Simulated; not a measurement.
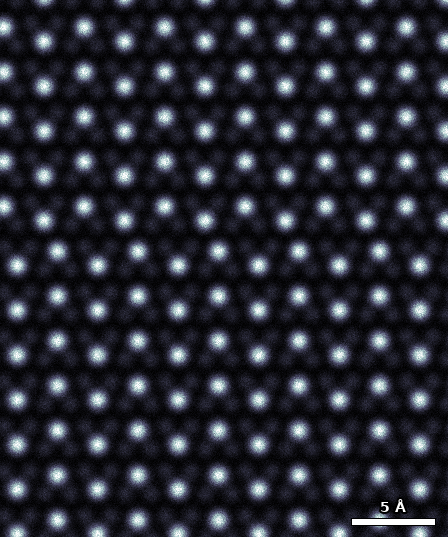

Dark-field STEM-like image of TiO2 (Pbcn, No. 60) along [100]. The image is simulated as a sum over atoms of Z^1.7, blurred by a 0.91 Å probe (no channelling). Shot noise was added.

One planar defect was built into the perfect crystal by geometry alone, without relaxation. Host structure: the geometry given to an electronic-structure calculation, possibly off equilibrium.

### Where does the periodic pattern break, and how?

A planar fault (a stacking fault or antiphase boundary) runs horizontally about 14 Å below the top edge. The part above it is shifted along the boundary by 1/3 of the 4.94 Å repeat of the rows (1.6 Å to the right, the same as 3.3 Å to the left); both parts keep the same orientation.

Cost: the run behind this (12 atoms in its input) took 18 s (wall time) on 4 threads of Arm Neoverse V1, with a peak memory of 0.83 GiB. The host was shared with other jobs. The program was a development build.
